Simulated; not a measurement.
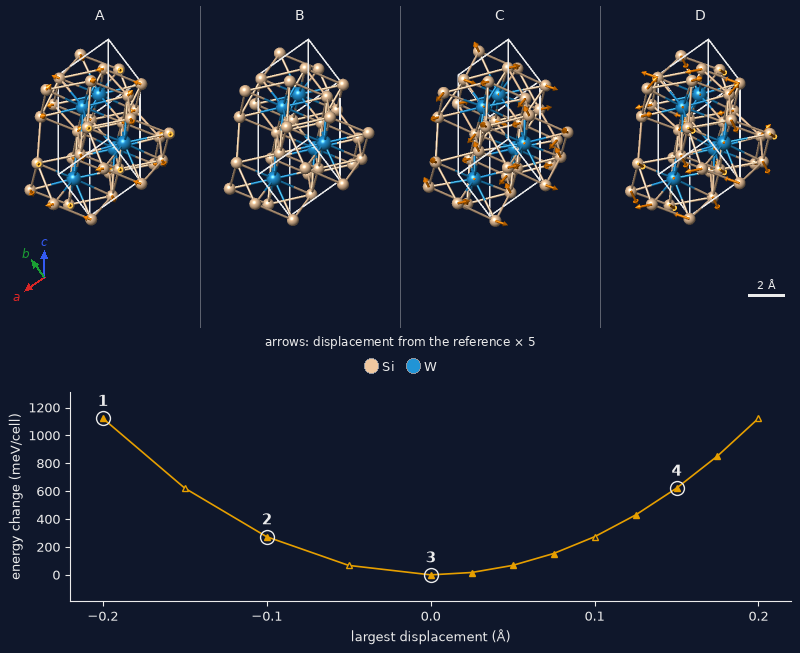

Crystalline Si₂W (P6_222): a normal mode at the zone centre is frozen in with the cell fixed, the amplitude being the largest displacement of an atom. The frames are shuffled; the numbered points of the plot belong to them. Hollow markers are points alike by symmetry, not computed again. A ball-and-stick model of the cell of the calculation, seen from a free direction. Orange arrows: displacements from the reference.

All numbers below come from an electronic-structure code, DFT PBEsol, scalar-relativistic, plane waves, PAW. (plane-wave cutoff 420 eV; k-point mesh 12 × 12 × 6; occupations gaussian; smearing width 0.15 eV; no spin polarisation). Energies (free energies at the smearing named) are counted from the relaxed crystal.

> Match the frames to the points.

Point 1 is frame D (the amplitude −0.20 Å, 1123 meV/cell); 2 is frame A (the amplitude −0.10 Å, 273 meV/cell); 3 is frame B (the amplitude 0.00 Å, 0 meV/cell); 4 is frame C (the amplitude 0.15 Å, 622 meV/cell). The harmonic wavenumber of the mode is 290 cm⁻¹, a stable vibration. Of the computed points the lowest is at the amplitude 0.00 Å, 0 meV/cell. At the ends of the scan the energy is 1123 meV/cell (−0.20 Å) and 1123 meV/cell (0.20 Å). The well is symmetric. At the highest point the shortest interatomic distance is 2.45 Å, against 2.56 Å in the reference. The distortion takes the space group from P6_222 to P3_221.

Wall time of the runs, where recorded: PBEsol single point (9 runs, 9 atoms), 5.9 to 12 s each; PBEsol phonon run, 1.9 min. They ran on 2 threads of AMD EPYC 9R45 (Zen 5) or Intel Xeon Platinum 8175M (Skylake/Cascade Lake). Launch command: `dft run input.yaml --threads 2 --pin off --max-ram 5120MiB --backend cpu --events-out ev --progress --plain --runs-dir out`. This isn't a like-for-like benchmark. The hosts were shared with other jobs. The program was a development build.
